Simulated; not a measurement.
Al2Cu: several calculations on one system

## 1. Relaxation

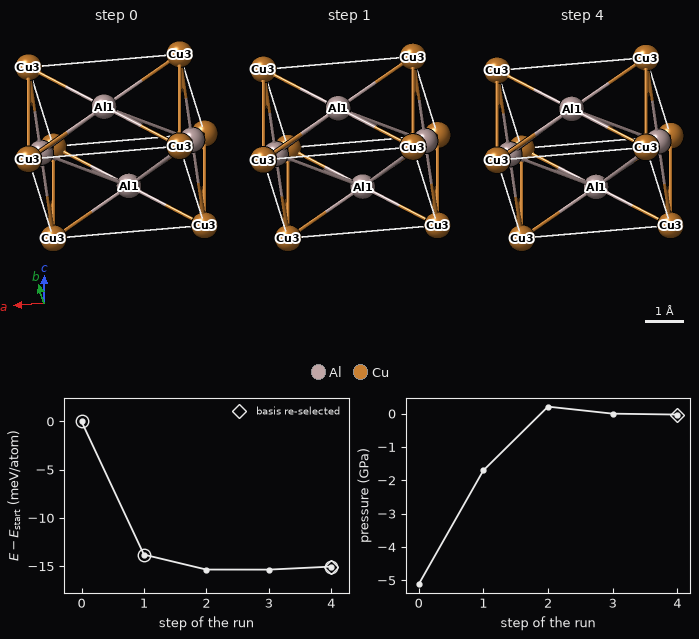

Frames of a relaxation of solid Al$_{2}$Cu (set up in P4/mmm), marked on the history of the run. The picture is a ball-and-stick view of the cell of the calculation, seen from a free direction.

Case: relaxed functional: LDA.

These are results of DFT LDA, scalar-relativistic, plane waves, PAW, not measurements.

The input:
```yaml
crystal:
  lattice:
    - [4.105182, 0.0, 0.0]
    - [0.0, 4.105182, 0.0]
    - [0.0, 0.0, 2.891313]
  atoms:
    - { symbol: Al, position: [0.5, 0.0, 0.5] }
    - { symbol: Al, position: [0.0, 0.5, 0.5] }
    - { symbol: Cu, position: [0.0, 0.0, 0.0] }
basis:
  ecutwfc: 420
kpoints:
  mp_grid: { grid: [10, 10, 14] }
hamiltonian:
  xc: lda
scf:
  occupations: { method: gaussian, width: 0.1 }
output:
  forces: true
  stress: true
  eigenvalues: true
  write_density: true
  write_potential: true
  elf: true
  volumetric_format: npy
relax:
  adjacent_minimum: "off"
  f_tol: 0.01
  max_steps: 60
  cell: { stress_tol: 0.05 }
```

Launched with:
```bash
dft run input.yaml --threads 1 --pin off --max-ram 2560MiB --backend cpu --events-out ev --progress --plain --runs-dir out
```

> Describe the path.

Over 3 accepted moves (4 points after the start) the energy falls by 15.0 meV per atom. All forces vanish by symmetry, so only the cell relaxes. The pressure goes from −5.12 to −0.03 GPa. The SCF was repeated once at an unchanged geometry on a basis and grid sized afresh for the cell, which shifted the energy by 0.3 meV per atom at most. No atom moves by more than 0.005 Å relative to the cell. The volume changes by −5.4 %, with a = b 4.105 → 4.043 Å (−1.5 %), c 2.891 → 2.822 Å (−2.4 %). Among the contacts that change: Al1–Al1 2.891 → 2.822 Å, Cu3–Cu3 2.891 → 2.822 Å, Al1–Cu3 2.511 → 2.465 Å, Al1–Al2 2.903 → 2.858 Å. The space group stays P4/mmm (No. 123). From step 0 to 1: volume −3.8 %, energy −13.8 meV per atom. From step 1 to 4: volume −1.7 %, energy −1.2 meV per atom.

## 2. Relaxation

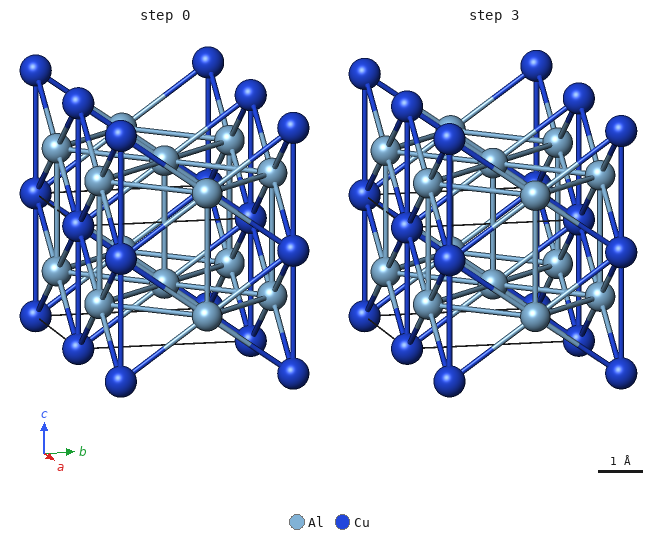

The structure of a crystal of Al₂Cu (set up in P4/mmm) before (left) and after (right) a relaxation, at one scale.

The picture is a ball-and-stick view of the cell of the calculation, repeated 2 × 1 × 2 with one cell outlined, seen slightly off an axis.

Case: relaxed functional: r2SCAN.

The calculation used DFT r2SCAN, scalar-relativistic, plane waves, PAW.

The input:
```yaml
crystal:
  lattice:
    - [4.105182, 0.0, 0.0]
    - [0.0, 4.105182, 0.0]
    - [0.0, 0.0, 2.891313]
  atoms:
    - { symbol: Al, position: [0.5, 0.0, 0.5] }
    - { symbol: Al, position: [0.0, 0.5, 0.5] }
    - { symbol: Cu, position: [0.0, 0.0, 0.0] }
basis:
  ecutwfc: 500
kpoints:
  mp_grid: { grid: [10, 10, 14] }
hamiltonian:
  xc: r2scan
scf:
  occupations: { method: gaussian, width: 0.1 }
output:
  forces: true
  stress: true
  eigenvalues: true
relax:
  adjacent_minimum: "off"
  f_tol: 0.01
  max_steps: 60
  cell: { stress_tol: 0.05 }
```

Command:
```bash
dft run input.yaml --threads 1 --pin off --max-ram 2560MiB --backend cpu --events-out ev --progress --plain --runs-dir out
```

### What changed between the two?

After 2 accepted moves (3 points after the start) the energy has fallen by 2.8 meV per atom. All forces vanish by symmetry, so only the cell relaxes. The pressure goes from −2.16 to 0.02 GPa. The SCF was repeated once at an unchanged geometry on a basis and grid sized afresh for the cell, which shifted the energy by 0.1 meV per atom at most. No atom moves by more than 0.005 Å relative to the cell. The drawn cell changes as follows: a = b 4.105 → 4.088 Å (−0.4 %), c 2.891 → 2.851 Å (−1.4 %); the volume changes by −2.2 %. Near-neighbour distances that change, for instance: Al1–Al1 2.891 → 2.851 Å, Cu3–Cu3 2.891 → 2.851 Å, Al1–Cu3 2.511 → 2.492 Å, Al1–Al2 2.903 → 2.891 Å. The space group stays P4/mmm (No. 123). Cost: 2.3 min on 1 thread of Intel(R) Xeon(R) Processor @ 2.50GHz (Skylake/Cascade Lake), with other jobs on the host, peak memory 0.57 GiB.

## 3. Scan

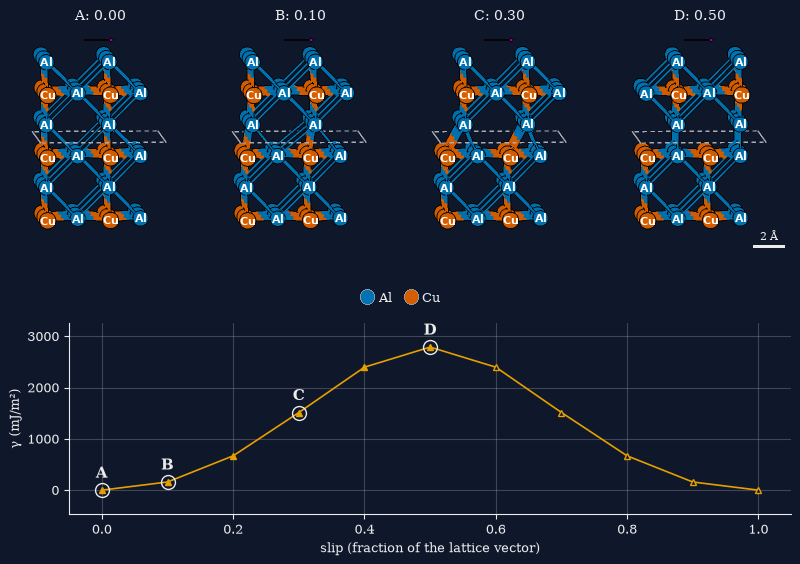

A scan of a crystal of Al2Cu (P4/mmm): the crystal above a cut along the (1 0 0) plane of the conventional cell (between a plane of Al/Cu below and one of Al above, 2.04 Å apart) is slid rigidly by fractions of an in-plane lattice vector 4.08 Å long (a generalised stacking fault). One cut stands in each cell, which starts 12.3 Å high; nothing is relaxed, and the dashed outline marks the cut, the arrow on top the direction of slip. The lettered frames are marked on the plot. Hollow markers are points alike by symmetry, not computed again. The picture is a ball-and-stick view of the layers on both sides of the cut, seen from the side, nearly along the cut plane.

Level of theory: DFT PBEsol, scalar-relativistic, plane waves, PAW. Set-up: plane-wave cutoff 420 eV; k-point mesh 11 × 16 × 4; occupations gaussian; smearing width 0.15 eV; no spin polarisation. Energies (free energies at the smearing named) are counted from the relaxed crystal.

Read off the main features of the energy profile.

Answer. The curve starts and ends at zero, since a full lattice vector restores the crystal. Its highest computed point is 2790 mJ/m² at slip 0.50, which the unstable stacking-fault energy of this rigid path equals or slightly exceeds. No local minimum shows among the points, so there is no metastable fault on this line. The path is symmetric about half-way. Relaxation across the fault would lower the values.

The computed points:

```csv
slip (fraction of the lattice vector),γ (mJ/m²)
0.00,0
0.10,159
0.20,669
0.30,1513
0.40,2398
0.50,2790
0.60,2398
0.70,1513
0.80,669
0.90,159
1.00,0
```

Points that are alike by symmetry were computed once.
